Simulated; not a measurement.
Ti12H2N13: geometry relaxation (part 2 of 4)

Ti12H2N13 (slab, 27 atoms in the cell); DFT PBE+D3(BJ), scalar-relativistic, plane waves, PAW, spin-polarised; cutoff 420 eV, 3×3×1 k-mesh, Gaussian smearing of 0.1 eV, collinear spins. The structure derives from an entry of the Crystallography Open Database. The input holds or restrains some coordinates. It belongs to a series of runs on one base structure; here: 1 NH2 a cell, anchor, over a hollow N-N site.

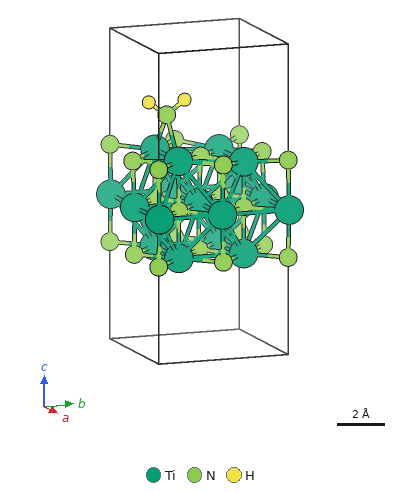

The geometry at step 5 of the log (ball-and-stick view of the cell of the calculation, with the vacuum cut short, seen slightly off an axis).

**The program's output, continued**
```
relax step   3: F+E_penalty+E_count = -35063.82978312 eV  Δ(F+E_penalty+E_count) = -1.553e-1 eV  max|allowed force component| = 4.701e-1 eV/Å  Δτ_max = 0.0771 Å  (10 SCF iters, dr2 threshold 7.98e-5 eV, accepted)
SCF 4 converged in 9 iterations: F = -35063.850424 eV  dr2 = 2.55e-6
relax step   4: F+E_penalty+E_count = -35063.85042387 eV  Δ(F+E_penalty+E_count) = -2.064e-2 eV  max|allowed force component| = 1.647e-1 eV/Å  Δτ_max = 0.0452 Å  (9 SCF iters, dr2 threshold 3.82e-5 eV, accepted)
SCF 5 converged in 10 iterations: F = -35063.857021 eV  dr2 = 2.42e-7
relax step   5: F+E_penalty+E_count = -35063.85702127 eV  Δ(F+E_penalty+E_count) = -6.597e-3 eV  max|allowed force component| = 9.071e-2 eV/Å  Δτ_max = 0.0290 Å  (10 SCF iters, dr2 threshold 3.33e-6 eV, accepted)
SCF 6 converged in 11 iterations: F = -35063.858448 eV  dr2 = 2.71e-8
relax step   6: F+E_penalty+E_count = -35063.85844763 eV  Δ(F+E_penalty+E_count) = -1.426e-3 eV  max|allowed force component| = 4.046e-2 eV/Å  Δτ_max = 0.0108 Å  (11 SCF iters, accepted)
SCF iter   1: F=—  HF=-35063.859348 eV  |F-HF|=—  |Δ(HF+E_count)|=         —  Δρ=1.47e-4 (↑1.47e-4 ↓1.45e-4)  dr2=1.31e-3  dr2_m=7.78e-7  M=-0.000 μB ∫|m|=0.000 μB  β_m=0.30  ethr=3.40e-6  p=-0.089 e·Å  D=-2.00e-2 V/Å  ΔV_dip=0.46 eV  dr2_dipole=4.15e-5  V_vac-E_F(+/−)=3.02/2.56 eV  ⟨swp⟩=2.0  Hψ=2186  notcnv=0
efield: sawtooth ramp at fractional position 0.9745 (handed on by an earlier solve), width 0.0400; the density the first Hamiltonian is built on has a dipole p = -0.089 e·Å; the dipole correction subtracts the counter field D = -2.00e-2 V/Å, which shifts the + side's vacuum level by +0.46 eV against the − side's; the planar-averaged density in the ramp window peaks in size at 3.6e-6 e/Å³
preconditioner: auto → Resta (q_TF=auto, 2.182 Å⁻¹)  ε∞=3.9  [insulator: Δε(μ)=0.141 eV  Ē_g=8.182 eV  σ=0.100 eV  W_gap=0.62  n_scr=122 (ndim 8)  ℏωp=14.0 eV  f_vac=0.637  D(μ)=6.03/eV (n_scr^D=20)  ε∞_Penn≈3.9  vacuum switching on, ρ_ref=4.9e-3 e/Å³]
spin=Collinear: Resta preconditioning applied to the charge; magnetization (m = ρ↑ − ρ↓) channel mixes plain (no charge-response kernel on spin).
SCF iter   2: F=—  HF=-35063.858959 eV  |F-HF|=—  |Δ(HF+E_count)|=   3.89e-4  Δρ=1.12e-4 (↑1.12e-4 ↓1.11e-4)  dr2=1.33e-3  dr2_m=4.36e-7  M=-0.000 μB ∫|m|=0.000 μB  β_m=0.30  ethr=6.22e-7  p=-0.091 e·Å  D=-2.04e-2 V/Å  ΔV_dip=0.47 eV  dr2_dipole=2.43e-4  V_vac-E_F(+/−)=3.02/2.56 eV  ⟨swp⟩=2.0  Hψ=1854  notcnv=0  κ⁻¹=1.0e0(r=1)
density mixer auto → broyden: gapped, with many states about μ (density of states about μ 1.42 of a free-electron gas's, 122 screened modes)
SCF iter   3: F=—  HF=-35063.858911 eV  |F-HF|=—  |Δ(HF+E_count)|=   4.81e-5  Δρ=7.26e-5 (↑7.26e-5 ↓7.13e-5)  dr2=6.11e-4  dr2_m=3.36e-7  M=-0.000 μB ∫|m|=0.000 μB  β_m=0.30  ethr=6.22e-7  p=-0.089 e·Å  D=-2.00e-2 V/Å  ΔV_dip=0.46 eV  dr2_dipole=1.49e-4  V_vac-E_F(+/−)=3.02/2.56 eV  ⟨swp⟩=1.4  Hψ=1338  notcnv=0  κ⁻¹=7.7e-2(r=2)
SCF iter   4: F=—  HF=-35063.858886 eV  |F-HF|=—  |Δ(HF+E_count)|=   2.45e-5  Δρ=5.20e-5 (↑5.20e-5 ↓5.09e-5)  dr2=1.02e-4  dr2_m=2.27e-7  M=-0.000 μB ∫|m|=0.000 μB  β_m=0.30  ethr=2.90e-7  p=-0.090 e·Å  D=-2.02e-2 V/Å  ΔV_dip=0.46 eV  dr2_dipole=3.41e-6  V_vac-E_F(+/−)=3.02/2.56 eV  ⟨swp⟩=1.6  Hψ=1340  notcnv=0  κ⁻¹=7.6e-3(r=3)
SCF iter   5: F=—  HF=-35063.858870 eV  |F-HF|=—  |Δ(HF+E_count)|=   1.63e-5  Δρ=2.58e-5 (↑2.58e-5 ↓2.52e-5)  dr2=1.70e-5  dr2_m=7.50e-8  M=-0.000 μB ∫|m|=0.000 μB  β_m=0.30  ethr=4.84e-8  p=-0.090 e·Å  D=-2.02e-2 V/Å  ΔV_dip=0.46 eV  dr2_dipole=2.64e-8  V_vac-E_F(+/−)=3.02/2.56 eV  ⟨swp⟩=2.0  Hψ=1906  notcnv=0  κ⁻¹=1.6e-3(r=4)
SCF iter   6: F=—  HF=-35063.858867 eV  |F-HF|=—  |Δ(HF+E_count)|=   2.97e-6  Δρ=1.06e-5 (↑1.06e-5 ↓1.06e-5)  dr2=3.36e-6  dr2_m=1.17e-8  M=-0.000 μB ∫|m|=0.000 μB  β_m=0.30  ethr=8.04e-9  p=-0.090 e·Å  D=-2.02e-2 V/Å  ΔV_dip=0.46 eV  dr2_dipole=2.01e-8  V_vac-E_F(+/−)=3.02/2.56 eV  ⟨swp⟩=2.0  Hψ=1902  notcnv=0  κ⁻¹=1.1e-3(r=5)
SCF iter   7: F=—  HF=-35063.858867 eV  |F-HF|=—  |Δ(HF+E_count)|=   1.46e-7  Δρ=6.00e-6 (↑5.92e-6 ↓6.00e-6)  dr2=5.71e-7  dr2_m=3.49e-9  M=-0.000 μB ∫|m|=0.000 μB  β_m=0.30  ethr=1.59e-9  p=-0.090 e·Å  D=-2.02e-2 V/Å  ΔV_dip=0.46 eV  dr2_dipole=5.53e-9  V_vac-E_F(+/−)=3.02/2.56 eV  ⟨swp⟩=2.0  Hψ=1559  notcnv=0  κ⁻¹=2.5e-5(r=6)
SCF iter   8: F=—  HF=-35063.858867 eV  |F-HF|=—  |Δ(HF+E_count)|=   3.23e-8  Δρ=2.54e-6 (↑2.51e-6 ↓2.54e-6)  dr2=1.39e-7  dr2_m=7.27e-10  M=0.000 μB ∫|m|=0.000 μB  β_m=0.30  ethr=2.70e-10  p=-0.090 e·Å  D=-2.02e-2 V/Å  ΔV_dip=0.46 eV  dr2_dipole=2.96e-10  V_vac-E_F(+/−)=3.02/2.56 eV  ⟨swp⟩=2.0  Hψ=1910  notcnv=0  κ⁻¹=1.7e-5(r=7)
SCF iter   9: F=-35063.858867 eV  HF=-35063.858867 eV  |F-HF|=2.13e-9  |Δ(HF+E_count)|=   2.37e-8  Δρ=9.70e-7 (↑9.63e-7 ↓9.70e-7)  dr2=2.59e-8  dr2_m=7.53e-11  M=0.000 μB ∫|m|=0.000 μB  ethr=4.74e-11  p=-0.090 e·Å  D=-2.02e-2 V/Å  ΔV_dip=0.46 eV  dr2_dipole=1.38e-10  V_vac-E_F(+/−)=3.02/2.56 eV  ⟨swp⟩=16.6  Hψ=9839  notcnv=0
the starting moments were not kept: the SCF closed with an absolute magnetisation of 5.0e-6 μB, where they sum to 1 μB in size (1 site). That is at most 0.1 of that sum. Measured as dr2_m measures the in/out step, that magnetisation stands 5.1e-12 eV from none, at or under the dr2_threshold of 1.0e-7 eV: it is no larger than a step whose dr2_m would equal this threshold.
SCF 7 converged in 9 iterations: F = -35063.858867 eV  dr2 = 2.59e-8
relax step   7: F+E_penalty+E_count = -35063.85886701 eV  Δ(F+E_penalty+E_count) = -4.194e-4 eV  max|allowed force component| = 1.551e-2 eV/Å  Δτ_max = 0.0032 Å  (9 SCF iters, accepted)
```

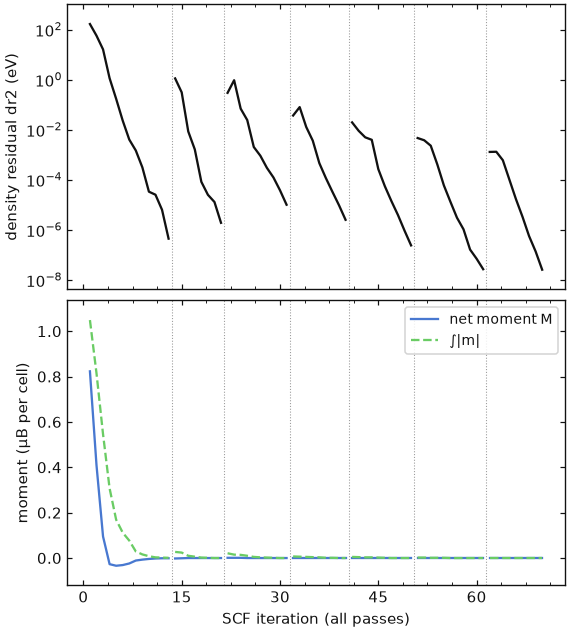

Convergence of the self-consistent field: density residual dr2 and magnetic moment against the SCF iteration. The dotted lines part the SCF passes of the relaxation: geometry steps, rejected trials and re-solves on a re-selected basis. The 7 passes take 8 to 13 iterations each, 70 in all. The net moment goes from 0.8 to 0.0 μB per cell, and ∫|m| falls to zero.

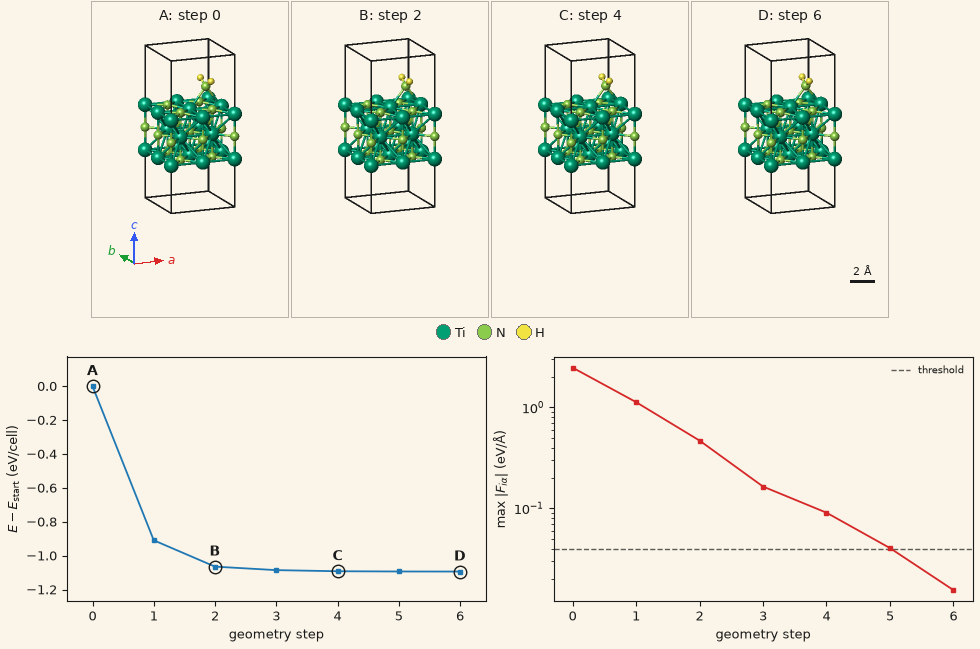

Frames of the restrained relaxation (ball-and-stick view of the cell of the calculation, with the vacuum cut short (origin shifted), seen slightly off an axis) above the curves, on which the letters mark them (the first geometry is step 0 here and step 1 in the log).

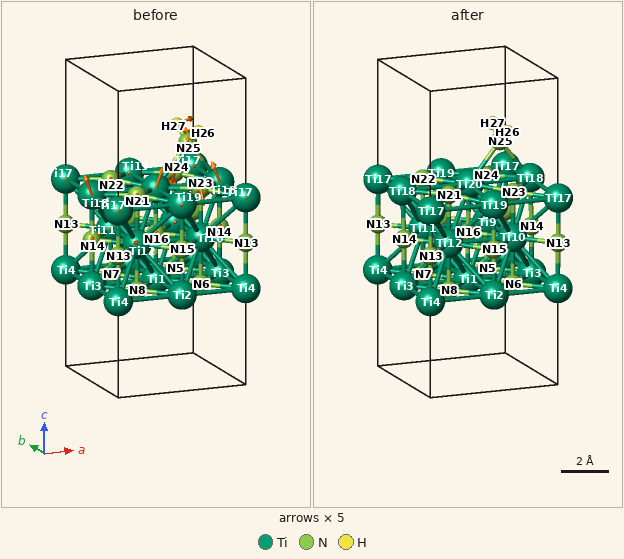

Before (left) and after (right) the restrained relaxation, at one scale (ball-and-stick view of the cell of the calculation, with the vacuum cut short (origin shifted), seen slightly off an axis). The orange arrows give the displacements, magnified 5 times. The largest moves, 0.20 Å, are those of Ti18 and Ti20. By element the largest moves are Ti 0.20 Å, H 0.18 Å, N 0.16 Å. The lattice vectors keep their values. Among the contacts that change: Ti18–N25 2.421 → 2.268 Å, N14–Ti18 2.007 → 2.158 Å, Ti18–Ti20 2.974 → 3.119 Å, Ti11–Ti18 2.890 → 3.025 Å. Among the angles that change: Ti18–N25–H27 125.4° → 117.5°, Ti10–N23–Ti18 84.8° → 91.5°, Ti18–N25–H26 111.7° → 117.6°. After 6 geometry steps the energy has fallen by 1.094 eV per cell of the calculation. The largest force component left free by the constraints goes from 2.5 to 0.016 eV/Å. (Atoms are counted from 1 in the order of the input.)

```
WARN: The output density's exchange-correlation potential varies sharply where the density is thin. Do not read a vacuum level from v_tot or v_xc, or from such a field of the output density. On a cell that repeats whose density bears no net charge and no dipole along the vacuum's axis use v_es (v_loc + v_h of the components); under efield.dipole_correction with no amplitude use v_es + v_field, which holds any external_charges[].barrier, or the levels of the report's work_function block, which leave it out; under a non-zero efield.amplitude the vacuum is tilted and has no level; on a cell that repeats and bears such a dipole with no correction it is tilted too, and efield.dipole_correction with no amplitude gives each side of its ramp a level where efield: is served; in a cell that repeats whose density bears a net charge (total_charge, or a fill off its count) it is curved and has none; of a slab under crystal.periodic whose density bears no net charge use v_es, which has a level on each side, short of where the two are joined; of another it falls or rises all the way out and has none; of a slab beside external_charges read slab_vacuum_level instead, which it has where they leave it neutral. The grid or the basis barely resolves most such structure, and the values can differ between equally converged runs; as a rule a tighter scf.convergence.dr2_threshold does not remove it. Where the density itself ripples (under the LDA too) a higher basis.ecutwfc lessens it. The files hold the spikes' plane waves up to the density's cutoff. Files: v_tot_of_output_density and the like, and their columns of v_z.tsv (output.write_potential); v_xc_of_output_density and the like, and their columns of v_comp_z.tsv (output.write_potential_components). Measured: with its Gaussian average of σ = 0.25 Å subtracted twice, the exchange-correlation potential is over 0.1 eV at 288 of the grid points where the equally averaged density (valence and model cores) is under 1e-3 e/Å³, and 0.468 eV at the most among them, at an averaged density of 1.0e-3 e/Å³. The input density's (outcome.potential() and, of a run that writes arrays, v_tot and v_xc) is over 0.1 eV, so measured, at 175 points of its own thin density, 0.468 eV at the most. See output.write_potential in the manual, Limitations
SCF converged after 9 iterations
Stability not checked: this state was not tested for a lower state beside it, because the mixer in use, unlike msr1, does not test its closes by its own steps (another_mixer; see scf.mixing.algorithm and scf.lower_state_search)
Magnetization: 0.0000 μB (105.5000 up, 105.5000 down)
Absolute magnetization: 0.0000 μB (∫|ρ↑−ρ↓|, with the PAW one-centre terms)
Spin contamination: 0.0000 ħ² per cell (⟨S²⟩ above its minimum at these occupations)
Per-site moments (μB) at R_I (Å): [(2.218214547502253e-7, 0.8571363620633249), (-7.471153682550535e-8, 0.8383271399374136), (2.2182145464456988e-7, 0.8571363620633249), (-7.471153688492221e-8, 0.8383271399374136), (-1.298613214508951e-8, 0.8478952337131404), (-1.2986132110824107e-8, 0.8478952337131404), (-1.6924761419050804e-8, 0.8571981100646822), (-1.6924761394740952e-8, 0.8571981100646822), (-2.9976569381572205e-8, 0.8430343804280598), (-2.997656931866999e-8, 0.8430343804280598), (2.861900410716292e-8, 0.8526118197222042), (2.8619004167386916e-8, 0.8526118197222043), (2.206836285779083e-9, 0.8216306581638769), (-8.399875506075328e-9, 0.8526118197222042), (2.2068363136219146e-9, 0.8216306581638769), (-8.399875491642118e-9, 0.8526118197222043), (2.9535412799991116e-9, 0.8216306581638769), (1.2275455241203624e-7, 0.872025390067257), (2.9535413111911115e-9, 0.8216306581638769), (1.2275455249509815e-7, 0.8720253900672569), (1.6502485787433158e-8, 0.8669096847688084), (1.6502485770850434e-8, 0.8669096847688079), (-1.0710172175040541e-7, 0.8430343804280598), (-1.0710172177430092e-7, 0.8430343804280598), (-1.6837534896490138e-8, 0.4222944660036323), (-1.477161886739871e-7, 0.42229446600363235), (-1.4771618865299323e-7, 0.4222944660036323)]
Free energy (F): -35063.858867 eV
Harris-Foulkes:  -35063.858867 eV  (|F-HF|=2.13e-9)
Internal energy: -35063.828597 eV  (E = F + TS)
E sigma→0 (E₀):  -35063.843732 eV
Entropy (-TS):   -0.030270 eV (-1.121 meV/atom)
Fermi energy:    2.998002 eV
Dipole field:    D = -0.020223 V/Å  (p = -0.090217 e·Å, saw-weighted, corrected)
Work function:   Φ+ = 3.0218 eV   Φ− = 2.5603 eV
Levels:          The Fermi level and band energies are counted from a zero that moves with the ramp; work functions are not
--- Per-component energies (eV) ---
  E_band       = -4004.820143
  E_kinetic    = 5019.062046
  E_local      = -234419.577212  (includes V_loc(G=0)·N_el)
  E_nonlocal   = 667.662920
  E_hartree    = 114760.562706
  E_xc         = -1986.540371
  E_vxc        = -2503.986479  (∫ρ·V_xc dr)
  E_paw        = -14216.590985  (= ΣΔE_a)
  E_vpaw       = -2284.515622  (= ΣTr[D̂ρ^β])
  E_aug_tail   = -0.000257  (compensation charges beyond the density's cutoff)
  E_efield     = 0.000912  (sawtooth field / dipole correction)
  E_vefield    = -4.602653  (∫n·V_field dr)
  E_ewald      = 95119.507370
  E_disp       = -7.915726  (pairwise vdW)
  E_smearing   = -0.030270  (= −TS)
  E_closure    = 0.000000  (closes the sum)
  Σ components = -35063.858867   (vs F -35063.858867, Δ=0.00e0)
--- Forces (eV/Å), atoms counted from 1 ---
  atom   1  Ti     0.04846935    -0.00003277     1.47215252
  atom   2  Ti    -0.07960350    -0.00002776     1.62353955
  atom   3  Ti    -0.04846935     0.00003277     1.47215252
  atom   4  Ti     0.07960350     0.00002776     1.62353955
  atom   5  N     -0.00003248     0.04664922    -1.63519968
  atom   6  N      0.00003248    -0.04664922    -1.63519968
  atom   7  N     -0.00000438     0.00379327    -1.45187675
  atom   8  N      0.00000438    -0.00379327    -1.45187675
  atom   9  Ti     0.00028352    -0.00219526    -0.00762972
  atom  10  Ti    -0.00028352     0.00219526    -0.00762972
  atom  11  Ti    -0.00005389    -0.00326368    -0.00907883
  atom  12  Ti     0.00005389     0.00326368    -0.00907883
  atom  13  N      0.00442746     0.00006140     0.00072307
  atom  14  N      0.00410985     0.00014683     0.01551379
  atom  15  N     -0.00442746    -0.00006140     0.00072307
  atom  16  N     -0.00410985    -0.00014683     0.01551379
  atom  17  Ti    -0.00548256    -0.00015567    -0.00712187
  atom  18  Ti     0.00823421    -0.00141477    -0.00371386
  atom  19  Ti     0.00548256     0.00015567    -0.00712187
  atom  20  Ti    -0.00823421     0.00141477    -0.00371386
  atom  21  N     -0.00003578     0.00597346     0.00081280
  atom  22  N      0.00003578    -0.00597346     0.00081280
  atom  23  N     -0.00092493     0.00001090     0.00200843
  atom  24  N      0.00092493    -0.00001090     0.00200843
  atom  25  N      0.00000000     0.00000000     0.00285606
  atom  26  H      0.00194605    -0.00089752    -0.00153946
  atom  27  H     -0.00194605     0.00089752    -0.00153946
  max |Σ_I F_I| component: 3.60e-5 eV/Å
--- Band table (eV; the first three rows and the last of 10) ---
```

The PBE+D3(BJ) relaxation behind this (27 atoms in its input) took 4.4 min on 8 threads of Arm Neoverse V1, with a peak memory of 4 GiB. Command: `dft run input.yaml --threads 8 --pin off --max-ram 20480MiB --backend cpu --events-out ev --progress --plain --runs-dir out`. The host was shared, so the time is rough. The program was a development build.
